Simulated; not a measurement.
## Run report: TiO, single-point calculation

TiO (P-6m2, 2 atoms in the cell), computed with DFT r2SCAN+U, scalar-relativistic, plane waves, PAW, Ueff = 4 eV on Ti d, spin-polarised.

The structure derives from an entry of the Crystallography Open Database. Figures and captions count atoms from 1; the log counts them from 0 in places.

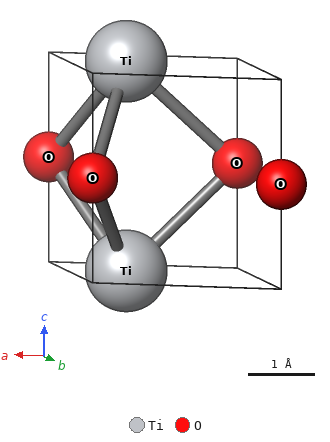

*The structure as given in the input (ball-and-stick view of the cell of the calculation, seen at an oblique angle).*

Near neighbours in the crystal (not all of them lie inside the picture): Ti has 6 O at 2.38 Å; O has 6 Ti at 2.38 Å.

## Summary

| quantity | value |
| --- | --- |
| outcome | converged |
| space group (tolerance 0.01 Å) | P-6m2 (187) |
| electrons treated | 18 |
| free energy | −3071.6768 eV |
| Fermi energy | 11.923 eV |
| gap on the k-point mesh | none (metallic) |
| net moment of the cell | 2.00 μB |
| integrated absolute moment | 2.11 μB |
| pressure | −19.65 GPa |
| largest force (length of the vector) | under 0.001 eV/Å |
| hardware | 1 thread of Oxide Virtual Turin-like (Zen 5), 32 GiB of memory available, shared host |
| wall time | 14 s |
| peak memory | 0.43 GiB |

The electronic state found may not be the lowest one. Notes on the run: no lower state was ruled out.

## The input
```yaml
crystal:
  lattice:
    - [3.0309987015, 0.0, 0.0]
    - [-1.5154993507, 2.6249218743, 0.0]
    - [0.0, 0.0, 3.2377]
  atoms:
    - { symbol: Ti, position: [0.6666666667, 0.3333333333, 0.0], spin: 1.0 }
    - { symbol: O, position: [0.0, 0.0, 0.5] }
basis:
  ecutwfc: 500
kpoints:
  mp_grid: { grid: [6, 6, 6] }
hamiltonian:
  xc: r2scan
  hubbard: { sites: [{ species: Ti, l: d, u_eff: 4.0 }] }
scf:
  occupations: { method: gaussian, width: 0.1 }
  lower_state_search: "off"
output:
  forces: true
  stress: true
  eigenvalues: true
  populations: true
magnetization:
  spin_polarized: true
```

Command:
```bash
dft run input.yaml --threads 1 --pin off --max-ram 2560MiB --backend cpu --events-out ev --progress --plain --runs-dir out
```

## The program's output
```
Ti: projections on atomic orbitals take those of the free atom [Ne] 3s2 3p6 3d2 4s2, of charge +0.00 (hamiltonian.pseudopotentials.projection_atoms); the dataset's partial waves leave at most 4.1e-7 of an orbital's norm unspanned inside its sphere
O: projections on atomic orbitals take those of the free atom [He] 2s2 2p4, of charge +0.00 (hamiltonian.pseudopotentials.projection_atoms); the dataset's partial waves leave at most 1.9e-8 of an orbital's norm unspanned inside its sphere
Engine: dft, x86_64-unknown-linux-gnu
Pseudopotentials: kind: paw
Pseudopotential: Ti, paw, valence charge 12, recommended cutoff 500 eV (meta_gga), Ti.paw
Pseudopotential: O, paw, valence charge 6, recommended cutoff 500 eV (meta_gga), O.paw
Functional definition: r2SCAN
  parameter k0 = 0.174
  parameter k1 = 0.065
  parameter a1 = 4.9479
  exchange = r2scan_x(k0 = k0, k1 = k1, a1 = a1)
  correlation = r2scan_c
Crystal: 2 atoms, lattice volume = 25.760 Å³
Basis set: ecut = 500 eV, 647 PW (Γ), exchange–correlation on 96×96×96 points (64 copies of the dense FFT grid, shifted against one another)
Bands: 14, of which v1, the nominal top of the filled ones, is band 9 counted from 1 (8 counted from 0)
Symmetry: 12 space group operations
Space group: P-6m2 (ITA 187), of the structure as read, at distance tolerance 3.0e-5 Å
Magnetic group: BNS 187.209 (UNI 1439), of the structure as read, at distance tolerance 3.0e-5 Å
k-points: 28 of 216 (time reversal used)
Non-local potential: Ti, projectors of the file, l = 0: 3, l = 1: 2, l = 2: 3, l = 3: 1
Non-local potential: O, projectors of the file, l = 0: 2, l = 1: 2, l = 2: 1
PAW form: soft (Blöchl's): semilocal exchange-correlation on the pseudo side does not see the compensation charge
PAW frozen core: Ti, regenerated for the run's functional (the file was generated under x = pbe(κ = 0.804, μ = 0.2195149727645171), c = pbe(β = 0.06672455060314922))
PAW frozen core: O, regenerated for the run's functional (the file was generated under x = pbe(κ = 0.804, μ = 0.2195149727645171), c = pbe(β = 0.06672455060314922))
PAW one-centre angular grid: Ti, 590 points (default); XC on 160 Gauss nodes
PAW one-centre angular grid: O, 302 points (default); XC on 160 Gauss nodes
Initial density: superposition of atomic densities (chi_scale 0.1, normalization cell, long waves kept (reshape's long-wave potential 0.00 eV rms))
Starting moments: Σ|m| = 1 μB on 1 of 2 sites
Initial wavefunctions: pseudopotential atomic-orbital guess
Functional: x = r2scan, c = r2scan; τ floored in thin density (d = 2e-4 eV/Å³)
SCF iter   1: F=-3069.829729 eV  HF=-3070.504471 eV  |F-HF|=6.75e-1  |Δ(HF+E_count)|=         —  Δρ=5.22e-2 (↑5.22e-2 ↓4.14e-2)  dr2=1.62e0  dr2_τ=1.37e-2  dr2_m=7.10e-2  M=0.869 μB ∫|m|=1.070 μB  β_m=0.30  ethr=3.10e-3  ⟨swp⟩=4.6  Hψ=3873  notcnv=0
preconditioner: auto → none  [metal: Δε(μ)=0.002 eV  Ē_g=9.397 eV  σ=0.100 eV  W_gap=0.01  n_scr=8 (ndim 8)  ℏωp=23.1 eV  f_vac=0.000  D(μ)=4.41/eV (n_scr^D=70)  sad-step TF]
SCF iter   2: F=-3070.933505 eV  HF=-3070.653358 eV  |F-HF|=2.80e-1  |Δ(HF+E_count)|=   1.49e-1  Δρ=2.95e-2 (↑2.95e-2 ↓1.78e-2)  dr2=2.89e-1  dr2_τ=8.29e-3  dr2_m=4.14e-2  M=1.003 μB ∫|m|=1.135 μB  β_m=1.00  ethr=3.10e-3  ⟨swp⟩=2.0  Hψ=1688  notcnv=0  defer=29  κ⁻¹=1.0e0(r=1)
SCF iter   3: F=-3071.242319 eV  HF=-3070.919605 eV  |F-HF|=3.23e-1  |Δ(HF+E_count)|=   2.66e-1  Δρ=2.54e-2 (↑2.54e-2 ↓1.48e-2)  dr2=9.43e-2  dr2_τ=4.56e-3  dr2_m=6.61e-2  M=1.415 μB ∫|m|=1.495 μB  β_m=1.00  ethr=1.60e-3  ⟨swp⟩=2.4  Hψ=1492  notcnv=0  defer=29  κ⁻¹=3.5e-2(r=2)
SCF iter   4: F=-3071.454413 eV  HF=-3071.169750 eV  |F-HF|=2.85e-1  |Δ(HF+E_count)|=   2.50e-1  Δρ=1.31e-2 (↑1.31e-2 ↓1.10e-2)  dr2=1.32e-2  dr2_τ=1.66e-3  dr2_m=2.91e-2  M=1.703 μB ∫|m|=1.752 μB  β_m=1.00  ethr=5.24e-4  ⟨swp⟩=2.7  Hψ=1827  notcnv=0  defer=29  κ⁻¹=1.1e-2(r=3)
SCF iter   5: F=-3071.614333 eV  HF=-3071.358051 eV  |F-HF|=2.56e-1  |Δ(HF+E_count)|=   1.88e-1  Δρ=1.18e-2 (↑1.18e-2 ↓8.49e-3)  dr2=8.07e-3  dr2_τ=1.25e-3  dr2_m=2.21e-2  M=1.921 μB ∫|m|=1.964 μB  β_m=1.00  ethr=7.31e-5  ⟨swp⟩=2.0  Hψ=1872  notcnv=0  defer=30  κ⁻¹=1.6e-3(r=4)
SCF iter   6: F=-3071.665680 eV  HF=-3071.488826 eV  |F-HF|=1.77e-1  |Δ(HF+E_count)|=   1.31e-1  Δρ=6.26e-3 (↑6.26e-3 ↓3.09e-3)  dr2=8.05e-3  dr2_τ=2.28e-4  dr2_m=3.55e-3  M=1.991 μB ∫|m|=2.042 μB  β_m=1.00  ethr=4.48e-5  ⟨swp⟩=2.0  Hψ=1699  notcnv=0  defer=30  κ⁻¹=2.3e-4(r=5)
SCF iter   7: F=-3071.678059 eV  HF=-3071.575767 eV  |F-HF|=1.02e-1  |Δ(HF+E_count)|=   8.69e-2  Δρ=2.67e-3 (↑2.67e-3 ↓1.16e-3)  dr2=1.81e-3  dr2_τ=4.20e-5  dr2_m=3.36e-4  M=1.991 μB ∫|m|=2.053 μB  β_m=1.20  ethr=4.47e-5  ⟨swp⟩=2.4  Hψ=1836  notcnv=0  defer=29
Mixer restart at iter 7: flushing history
spin-set hold released at iteration 7 (site moments contracting): the magnetisation degrees of freedom join the quasi-Newton model from the next iteration; the mixer history was flushed
SCF iter   8: F=-3071.689304 eV  HF=-3071.628780 eV  |F-HF|=6.05e-2  |Δ(HF+E_count)|=   5.30e-2  Δρ=3.22e-3 (↑3.22e-3 ↓1.20e-3)  dr2=2.47e-3  dr2_τ=4.50e-5  dr2_m=3.66e-4  M=1.995 μB ∫|m|=2.062 μB  β_m=1.20  ethr=1.00e-5  ⟨swp⟩=2.3  Hψ=1497  notcnv=0  defer=29  κ⁻¹=1.0e0(r=1)
SCF iter   9: F=-3071.724592 eV  HF=-3071.696624 eV  |F-HF|=2.80e-2  |Δ(HF+E_count)|=   6.78e-2  Δρ=6.13e-3 (↑6.13e-3 ↓2.35e-3)  dr2=8.32e-3  dr2_τ=1.35e-4  dr2_m=8.78e-4  M=2.000 μB ∫|m|=2.080 μB  β_m=1.20  ethr=1.00e-5  ⟨swp⟩=2.0  Hψ=1714  notcnv=0  defer=29  κ⁻¹=1.9e-2(r=2)
SCF iter  10: F=-3071.712799 eV  HF=-3071.690213 eV  |F-HF|=2.26e-2  |Δ(HF+E_count)|=   6.41e-3  Δρ=5.65e-3 (↑5.65e-3 ↓2.15e-3)  dr2=7.41e-3  dr2_τ=1.54e-4  dr2_m=7.70e-4  M=2.000 μB ∫|m|=2.081 μB  β_m=1.20  ethr=1.00e-5  ⟨swp⟩=1.7  Hψ=1297  notcnv=0  defer=29  κ⁻¹=1.3e-2(r=3)
SCF iter  11: F=-3071.675367 eV  HF=-3071.676851 eV  |F-HF|=1.48e-3  |Δ(HF+E_count)|=   1.34e-2  Δρ=2.45e-3 (↑2.45e-3 ↓1.36e-3)  dr2=3.49e-3  dr2_τ=4.97e-5  dr2_m=1.55e-4  M=2.000 μB ∫|m|=2.100 μB  β_m=1.20  ethr=1.00e-5  ⟨swp⟩=2.1  Hψ=1764  notcnv=0  defer=29  κ⁻¹=6.2e-4(r=4)
SCF iter  12: F=-3071.676695 eV  HF=-3071.676497 eV  |F-HF|=1.98e-4  |Δ(HF+E_count)|=   3.55e-4  Δρ=1.01e-3 (↑8.91e-4 ↓1.01e-3)  dr2=4.71e-4  dr2_τ=1.52e-5  dr2_m=6.12e-5  M=2.000 μB ∫|m|=2.101 μB  β_m=1.20  ethr=1.00e-5  ⟨swp⟩=2.2  Hψ=1784  notcnv=0  defer=30  κ⁻¹=5.2e-4(r=5)
SCF iter  13: F=-3071.676885 eV  HF=-3071.676751 eV  |F-HF|=1.35e-4  |Δ(HF+E_count)|=   2.54e-4  Δρ=4.25e-4 (↑4.03e-4 ↓4.25e-4)  dr2=6.47e-5  dr2_τ=2.35e-6  dr2_m=5.80e-6  M=2.000 μB ∫|m|=2.102 μB  β_m=1.20  ethr=2.62e-6  ⟨swp⟩=2.1  Hψ=1217  notcnv=0  defer=29  κ⁻¹=4.7e-4(r=6)
SCF iter  14: F=-3071.676861 eV  HF=-3071.676817 eV  |F-HF|=4.44e-5  |Δ(HF+E_count)|=   6.64e-5  Δρ=2.44e-4 (↑2.44e-4 ↓2.24e-4)  dr2=1.64e-5  dr2_τ=8.50e-7  dr2_m=1.20e-6  M=2.000 μB ∫|m|=2.104 μB  β_m=1.20  ethr=3.60e-7  ⟨swp⟩=2.5  Hψ=1278  notcnv=0  defer=28  κ⁻¹=3.6e-4(r=7)
SCF iter  15: F=-3071.676845 eV  HF=-3071.676840 eV  |F-HF|=4.75e-6  |Δ(HF+E_count)|=   2.28e-5  Δρ=7.74e-5 (↑7.74e-5 ↓6.03e-5)  dr2=1.66e-6  dr2_τ=6.10e-8  dr2_m=1.72e-7  M=2.000 μB ∫|m|=2.105 μB  β_m=1.20  ethr=9.11e-8  ⟨swp⟩=2.0  Hψ=1264  notcnv=0  defer=29  κ⁻¹=5.3e-5(r=8)
SCF iter  16: F=-3071.676846 eV  HF=-3071.676844 eV  |F-HF|=1.50e-6  |Δ(HF+E_count)|=   4.50e-6  Δρ=2.64e-5 (↑2.36e-5 ↓2.64e-5)  dr2=2.26e-7  dr2_τ=5.85e-9  dr2_m=2.21e-8  M=2.000 μB ∫|m|=2.105 μB  β_m=1.20  ethr=9.22e-9  ⟨swp⟩=2.0  Hψ=1261  notcnv=0  defer=30  κ⁻¹=5.4e-6(r=8)
SCF iter  17: F=-3071.676846 eV  HF=-3071.676845 eV  |F-HF|=4.71e-7  |Δ(HF+E_count)|=   8.31e-7  Δρ=2.26e-5 (↑2.26e-5 ↓7.90e-6)  dr2=7.31e-8  dr2_τ=3.28e-9  dr2_m=3.07e-8  M=2.000 μB ∫|m|=2.105 μB  β_m=1.20  ethr=5.56e-10  ⟨swp⟩=6.9  Hψ=3433  notcnv=0  κ⁻¹=2.6e-6(r=8)
iter 18 did not close the SCF: its close was put off for a magnetic moment that had not settled (scf_convergence_deferred on its scf_iter line)
SCF iter  18: F=-3071.676845 eV  HF=-3071.676845 eV  |F-HF|=1.06e-7  |Δ(HF+E_count)|=   2.96e-9  Δρ=1.05e-5 (↑1.05e-5 ↓2.10e-6)  dr2=1.66e-8  dr2_τ=6.24e-10  dr2_m=5.66e-9  M=2.000 μB ∫|m|=2.105 μB  β_m=1.20  ethr=4.06e-10  ⟨swp⟩=4.9  Hψ=3126  notcnv=0  κ⁻¹=2.3e-7(r=8)
SCF iter  19: F=-3071.676845 eV  HF=-3071.676845 eV  |F-HF|=3.31e-8  |Δ(HF+E_count)|=   1.98e-8  Δρ=2.59e-6 (↑2.59e-6 ↓1.55e-6)  dr2=1.71e-9  dr2_τ=5.71e-11  dr2_m=2.38e-10  M=2.000 μB ∫|m|=2.105 μB  ethr=9.20e-11  ⟨swp⟩=1.4  Hψ=2294  notcnv=0
the SCF closed 44.04 meV above the free energy of iteration 9 of the SCF that came to this state, or of a state that it met there and left: the closed state is not the lowest of this functional
SCF 1 converged in 19 iterations: F = -3071.676845 eV  dr2 = 1.71e-9
  greatest PAW one-centre occupation: 1.003 electrons in one spin orbital (limit 2), on the Ti atom at site 0 (counted from 0), in its partial waves of l = 1
```

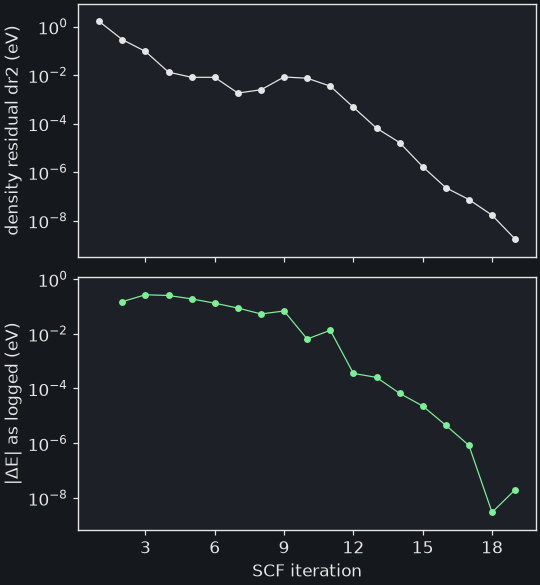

*Convergence of the self-consistent field: density residual dr2 and size of the energy change against the SCF iteration.*

The residual comes down, with one marked jump up, by a factor of about 3, at step 9.

```
this state was not tested for a lower state beside it, because the mixer in use, unlike msr1, does not test its closes by its own steps (another_mixer; see scf.mixing.algorithm and scf.lower_state_search)
SCF converged after 19 iterations
Magnetization: 2.0000 μB (10.0000 up, 8.0000 down)
Absolute magnetization: 2.1055 μB (∫|ρ↑−ρ↓|, with the PAW one-centre terms)
Spin contamination: 0.0251 ħ² per cell (⟨S²⟩ above its minimum at these occupations)
Per-site moments (μB) at R_I (Å): [(1.45897056101236, 0.9833599458457081), (-0.04159148646722103, 0.9833599458457081)]
Free energy (F): -3071.676845 eV
Harris-Foulkes:  -3071.676845 eV  (|F-HF|=3.31e-8)
Internal energy: -3071.669982 eV  (E = F + TS)
E sigma→0 (E₀):  -3071.673414 eV
Entropy (-TS):   -0.006863 eV (-3.432 meV/atom)
Fermi energy:    11.923434 eV
--- Per-component energies (eV) ---
  E_band       = -188.527265
  E_kinetic    = 444.659423
  E_local      = -1118.963509  (includes V_loc(G=0)·N_el)
  E_nonlocal   = 58.123002
  E_hartree    = 433.934645
  E_xc         = -165.551973
  E_vxc        = -237.759049  (∫ρ·V_xc dr)
  E_hubbard    = 2.162285  (on-site DFT+U / exact-exchange correction)
  E_vhub       = -0.696876  (the Hubbard potential's part of the band-sum identity)
  E_paw        = -1217.578882  (= ΣΔE_a)
  E_vpaw       = -218.089874  (= ΣTr[D̂ρ^β])
  E_aug_tail   = 0.001181  (compensation charges beyond the density's cutoff)
  E_vtau       = 16.329028  (kinetic-family band-sum trace: ∫τ·v_τ [+ j·A + Jᵃ·Aᵃ] dr)
  E_ewald      = -1508.170757
  E_core_change = -0.285398  (= ΣΔE_core)
  E_smearing   = -0.006863  (= −TS)
  E_closure    = -0.000000  (closes the sum)
  Σ components = -3071.676845   (vs F -3071.676845, Δ=0.00e0)
--- Forces (eV/Å), atoms counted from 1 ---
  atom   1  Ti     0.00000000     0.00000000     0.00000000
  atom   2  O      0.00000000    -0.00000000     0.00000000
  max |Σ_I F_I| component: 6.36e-17 eV/Å
--- Stress (GPa, compression-positive) ---
      -11.790535       0.000000       0.000000
        0.000000     -11.790535       0.000000
        0.000000       0.000000     -35.357349
  P = ⅓ Tr σ = -19.6461 GPa (-196.461 kbar)
--- Band table (eV; the first three rows and the last of 56) ---
  k-point 0 ↑: bands = ["-49.0090", "-24.1723", "-24.0438", "-24.0438", "-8.4804", "7.7011", "7.7745", "7.7745", "8.1384", "11.6377", "11.6377", "12.2936", "14.9354", "14.9354"]
  k-point 1 ↑: bands = ["-49.0063", "-24.2114", "-24.0414", "-24.0414", "-8.3529", "6.0932", "7.9389", "7.9389", "9.4828", "11.2927", "11.2927", "13.0835", "14.9763", "14.9763"]
  k-point 2 ↑: bands = ["-49.0009", "-24.2884", "-24.0365", "-24.0365", "-8.0869", "4.6501", "8.3655", "8.3655", "10.5399", "10.5707", "10.5707", "14.9796", "14.9796", "14.9854"]
  k-point 27 ↓: bands = ["-46.9651", "-22.9353", "-21.9036", "-21.8835", "-7.5890", "6.3117", "6.4999", "7.1445", "15.1117", "15.5806", "16.6517", "17.0197", "17.5664", "20.7827"]
Occupation matrices written to [file]
--- Löwdin populations: 2 sites ---
  site symbol       q [e]    m [muB]
     0     Ti     10.9353     2.0323
     1      O      6.9575    -0.0654
  spilling = 0.005954 (of n_electrons = 18.000000)
```

## File populations.tsv
```
# site	symbol	l	j	q_up	q_dn
# orbitals = lowdin
# n_electrons = 18.000000
# spilling = 0.005954
# projection_atom_Ti: [Ne] 3s2 3p6 3d2 4s2
# projection_atom_O: [He] 2s2 2p4
0	Ti	0_3S	-	0.975984	0.972492
0	Ti	0_4S	-	0.278174	0.199906
0	Ti	1_3P	-	2.996619	2.993803
0	Ti	2_3D	-	2.233013	0.285297
1	O	0_2S	-	0.916720	0.906849
1	O	1_2P	-	2.529342	2.604634
```

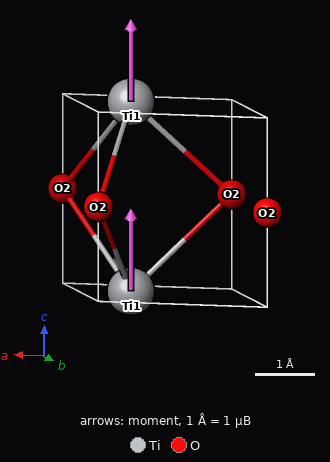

*Magnetic moments of the sites as pink arrows (ball-and-stick view of the cell of the calculation, seen at an oblique angle; atoms are numbered from 1 in the order of the input); small moments hardly show. The run is collinear, so the axis drawn is arbitrary.*

Site moments: Ti1 (1.46 μB). They are counted near the atoms and needn't add up to the moment of the cell.

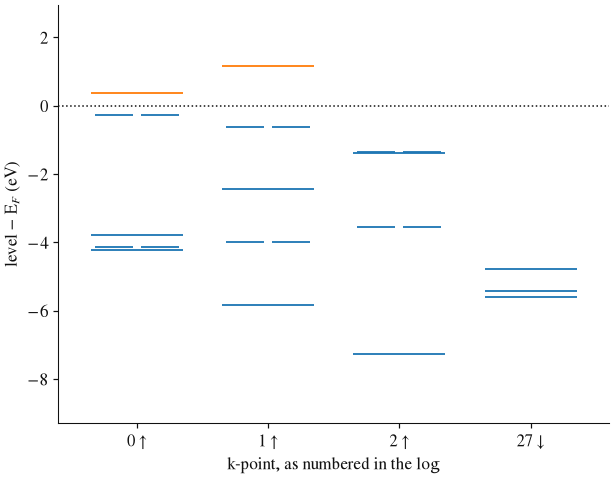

*Kohn–Sham levels near the Fermi level (dotted) at the few k-points that the log prints; levels within 0.02 eV of each other stand side by side.*

The system is metallic on the full mesh.
